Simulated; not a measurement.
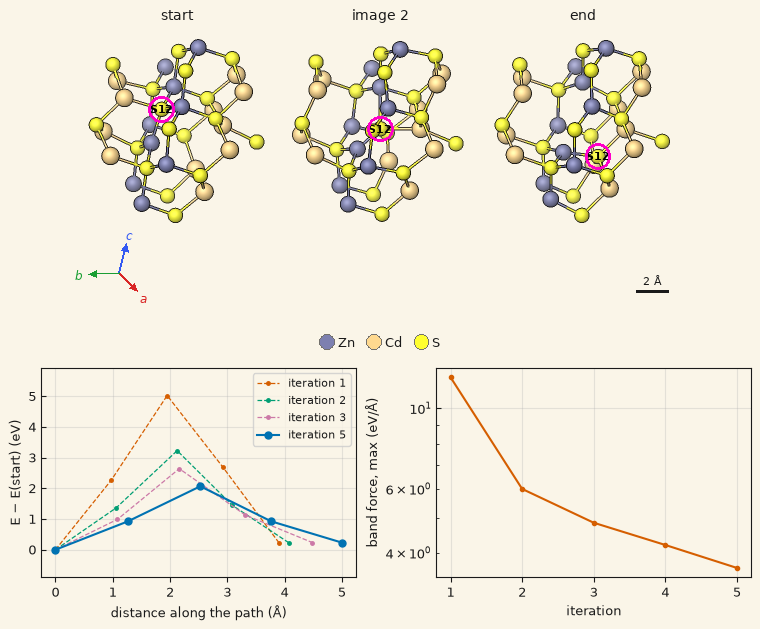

A search for the minimum-energy path of a defect cell of composition Zn$_{4}$Cd$_{4}$S$_{7}$ (cell charge +2) with an S vacancy (15 atoms in the cell) by the nudged elastic band. Images are numbered from 0 (start) to 4 (end). The plot follows the band through its iterations. A ball-and-stick model of the atoms within 6.1 Å of the middle of the path, seen from a free direction. The moving atom is ringed, with any periodic copies. Bonds to atoms that aren't drawn are left out.

Theory: DFT PBE, scalar-relativistic, plane waves, PAW. Run with plane-wave cutoff 420 eV; k-point mesh 4 × 4 × 4; Gaussian smearing 0.05 eV; 3 movable images; climbing image from the first iteration; force threshold 0.05 eV/Å; iteration limit 60.

Question: Judge this run.

Answer: The result isn't final. The run hit its time limit after 5 iterations, unconverged. The largest component of the band force went from 12 to 3.6 eV/Å. The barrier read from it is provisional: over the last two iterations the highest image moved from 2.64 eV to 2.07 eV. The first iteration put the highest image at 5.02 eV. The energy climbs by 2.07 eV to image 2 and then falls by 1.84 eV, so the end point sits at +0.23 eV.

Limits of the set-up: the periodic images lie only 7.7 Å apart, so the values are limited by the cell's size; the cell is charged, on a uniform background, and energies carry no finite-size correction.

The run took 30 min on 4 threads of Arm Neoverse N1 (shared host), peak memory 4 GiB.
